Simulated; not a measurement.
System: HfIr₃, space group Pm-3m (No. 221).

Structure:
```
CELL_PARAMETERS angstrom
3.92533 0.00000 0.00000
0.00000 3.92533 0.00000
0.00000 0.00000 3.92533
ATOMIC_POSITIONS crystal
Hf 0.00000 0.00000 0.00000
Ir 0.00000 0.50000 0.50000
Ir 0.50000 0.00000 0.50000
Ir 0.50000 0.50000 0.00000
```

One of the inputs:
```
crystal:
  lattice:
    - [3.9253335064, 0.0, 0.0]
    - [0.0, 3.9253335064, 0.0]
    - [0.0, 0.0, 3.9253335064]
  atoms:
    - { symbol: Hf, position: [0.0, 0.0, 0.0] }
    - { symbol: Ir, position: [0.0, 0.5, 0.5] }
    - { symbol: Ir, position: [0.5, 0.0, 0.5] }
    - { symbol: Ir, position: [0.5, 0.5, 0.0] }
basis:
  ecutwfc: 420
kpoints:
  mp_grid: { grid: [12, 12, 12] }
hamiltonian:
  xc: pbesol
scf:
  occupations: { method: fermi_dirac, width: 0.15 }
output:
  eigenvalues: true
phonons:
  method: dfpt
  eigenvectors: true
```

Launched with:
```bash
dft run input.yaml --threads 1 --pin off --max-ram 3072MiB --backend cpu --events-out ev --progress --plain --runs-dir out
```

How it was computed, with an electronic-structure code: mode Grüneisen parameters, minus d ln(frequency) over d ln(volume), from cells at 0.98 and 1.02 times the rest volume with shape and atoms relaxed, modes matched by rank; plane waves with PAW datasets, Γ-centred k mesh. Level: PBEsol, no spin polarisation.

wave cutoff 420 eV; k mesh 12×12×12; occupations Fermi–Dirac; smearing width 0.15 eV; phonon method linear response; q mesh 1×1×1.

Describe the result: the mode Grüneisen parameters against frequency.

They run from 2.33 to 2.70; none is negative, so every mode shown stiffens under compression.

| at | frequency (cm⁻¹) | γ |
| --- | --- | --- |
| (0 0 0) | 133.8 | 2.58 |
| (0 0 0) | 133.8 | 2.58 |
| (0 0 0) | 133.8 | 2.58 |
| (0 0 0) | 141.9 | 2.33 |
| (0 0 0) | 141.9 | 2.33 |
| (0 0 0) | 141.9 | 2.33 |
| (0 0 0) | 178.7 | 2.70 |
| (0 0 0) | 178.7 | 2.70 |
| (0 0 0) | 178.7 | 2.70 |

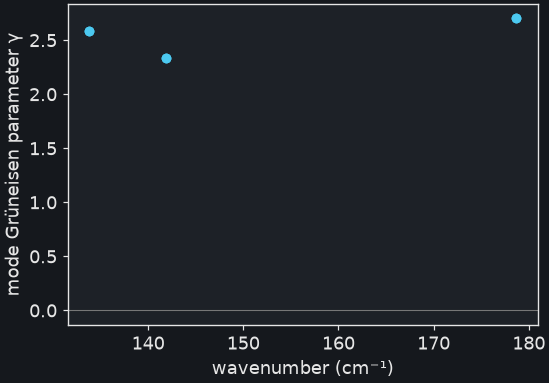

Keep in mind: metal sensitive to the k mesh.

Wall times: PBEsol single point (2 runs, 4 atoms), 14 s each; PBEsol cell relaxation (4 atoms), 62 s; PBEsol phonon run (3 runs), 14 to 15 min each. They ran on one thread of Arm Neoverse V1. This isn't a like-for-like benchmark. The hosts were shared with other jobs. The program was a development build.
